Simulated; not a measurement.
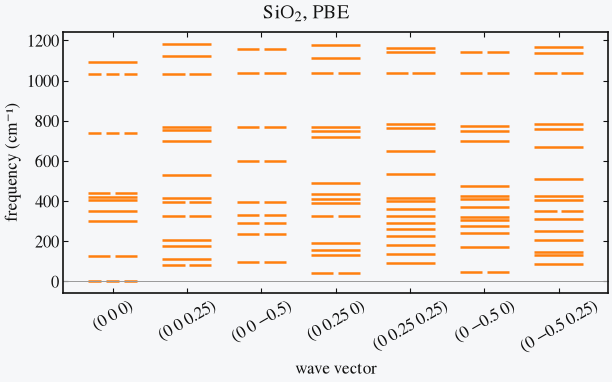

The picture above shows the phonon frequencies at several wave vectors (in fractions of the reciprocal vectors of the given cell) for SiO₂, space group I-42d (No. 122). Imaginary frequencies are drawn as negative.

Starting cell:
```
CELL_PARAMETERS angstrom
-2.51486 2.51486 3.68805
2.51486 -2.51486 3.68805
2.51486 2.51486 -3.68805
ATOMIC_POSITIONS crystal
Si 0.00000 0.00000 0.00000
Si 0.75000 0.25000 0.50000
O 0.96666 0.62500 0.84166
O 0.37500 0.21666 0.34166
O 0.78334 0.12500 0.15834
O 0.87500 0.03334 0.65834
```

How it was computed, with an electronic-structure code: harmonic phonon frequencies at the irreducible points of a q mesh with atoms at rest in the given cell, q in fractions of the reciprocal cell vectors, no long-range term at q = 0, imaginary frequencies are negative, the first points where there are many; plane waves with PAW datasets. Level: PBE, no spin polarisation.

- wave cutoff: 420 eV
- k mesh: 8×8×8
- occupations: fixed
- pressure: 0 GPa
- phonon method: linear response
- q mesh: 4×4×4

Question: Are there unstable modes?

Answer: No frequency is imaginary, so the structure is stable to these displacements at the wave vectors computed.

Question: Where does the highest mode lie?

Answer: The highest mode among the wave vectors computed lies at 1182.8 cm⁻¹, at (0 0 0.25) (at the zone centre itself the field of polar modes is left out).

Keep in mind: phonon interpolation lacks quadrupole term.

The computed values:

```tsv
at	frequency (cm⁻¹)
(0 0 0)	0.0
(0 0 0)	0.0
(0 0 0)	0.0
(0 0 0)	128.4
(0 0 0)	128.4
(0 0 0)	299.8
(0 0 0)	352.8
(0 0 0)	404.9
(0 0 0)	419.4
(0 0 0)	440.6
(0 0 0)	440.6
(0 0 0)	738.7
(0 0 0)	751.2
(0 0 0)	751.2
(0 0 0)	1034.5
(0 0 0)	1043.4
(0 0 0)	1043.4
(0 0 0)	1093.2
(0 0 0.25)	82.7
(0 0 0.25)	87.2
(0 0 0.25)	113.7
(0 0 0.25)	178.2
(0 0 0.25)	206.8
(0 0 0.25)	326.0
(0 0 0.25)	329.2
(0 0 0.25)	394.3
(0 0 0.25)	399.7
(0 0 0.25)	417.0
(0 0 0.25)	527.4
(0 0 0.25)	697.8
(0 0 0.25)	751.4
(0 0 0.25)	770.8
(0 0 0.25)	1034.8
(0 0 0.25)	1041.0
(0 0 0.25)	1119.9
(0 0 0.25)	1182.8
(0 0 -0.5)	96.1
(0 0 -0.5)	96.1
(0 0 -0.5)	236.1
(0 0 -0.5)	236.1
(0 0 -0.5)	289.8
(0 0 -0.5)	289.8
(0 0 -0.5)	333.2
(0 0 -0.5)	333.2
(0 0 -0.5)	397.0
(0 0 -0.5)	397.0
(0 0 -0.5)	600.0
(0 0 -0.5)	600.0
(0 0 -0.5)	771.1
(0 0 -0.5)	771.1
(0 0 -0.5)	1036.8
(0 0 -0.5)	1036.8
(0 0 -0.5)	1158.6
(0 0 -0.5)	1158.6
(0 0.25 0)	41.6
(0 0.25 0)	49.8
(0 0.25 0)	132.9
(0 0.25 0)	156.8
(0 0.25 0)	193.6
(0 0.25 0)	327.2
```
(the first 60 of 126 rows)

Time and hardware: the PBE phonon run behind this took 36 min of wall time on 4 threads of Arm Neoverse V2, with a peak memory of 2.4 GiB. Launch command: `dft run input.yaml --threads 4 --pin off --max-ram 12288MiB --backend cpu --events-out ev --progress --plain --runs-dir out`. The host was shared, so the time is rough. The program was a development build.
